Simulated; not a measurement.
The structure in question:

```yaml
crystal:
  lattice:
    - [3.67713, 0.00000, 0.00000]
    - [0.00000, 3.67713, 0.00000]
    - [0.00000, 0.00000, 3.67713]
  atoms:
    - { symbol: Ir, position: [0.00000, 0.00000, 0.00000] }
    - { symbol: Ir, position: [0.00000, 0.50000, 0.50000] }
    - { symbol: Ir, position: [0.50000, 0.00000, 0.50000] }
    - { symbol: Ir, position: [0.50000, 0.50000, 0.00000] }
```

Q: Say what kind of structure these coordinates give.

A: The element is iridium. Its lattice is face-centred cubic, its space group Fm-3m (No. 225). The prototype is face-centred cubic (Cu type). The cell holds four atoms. The Ir atoms are each bonded to twelve Ir in a cuboctahedral arrangement at 2.60 Å. The bonds build a three-dimensional framework.

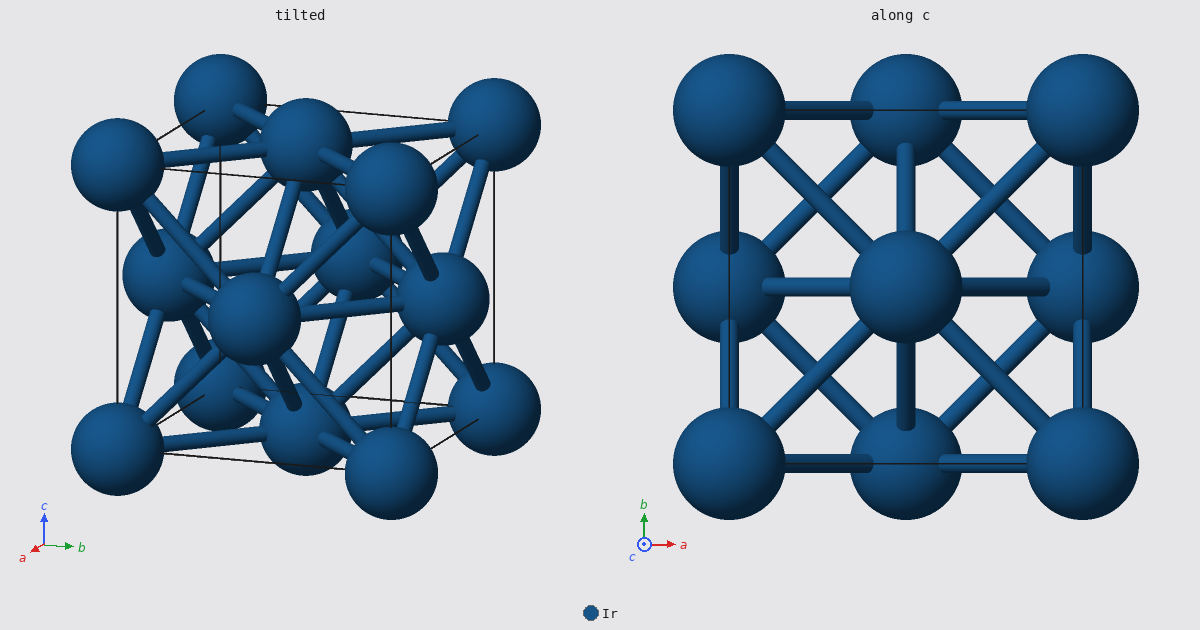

The crystal in a ball-and-stick representation, seen slightly off an axis and along the c axis. The box is the conventional unit cell; atoms on or close to its faces, edges and corners are drawn wherever they repeat. Colours: iridium blue.

Its origin is a structure as deposited in the Crystallography Open Database, with elements exchanged, so it need not be a known form of the compound. The cell was then strained or its atoms displaced on purpose. It went into a calculation with the program.

At this level of theory the cell isn't at rest (compressed, at 64 GPa), so its distances can differ from those at equilibrium, the more so the softer the solid.

Cost: the PBEsol single point behind this took 1.9 s of wall time on one thread (processor not recorded). The program was a development build.
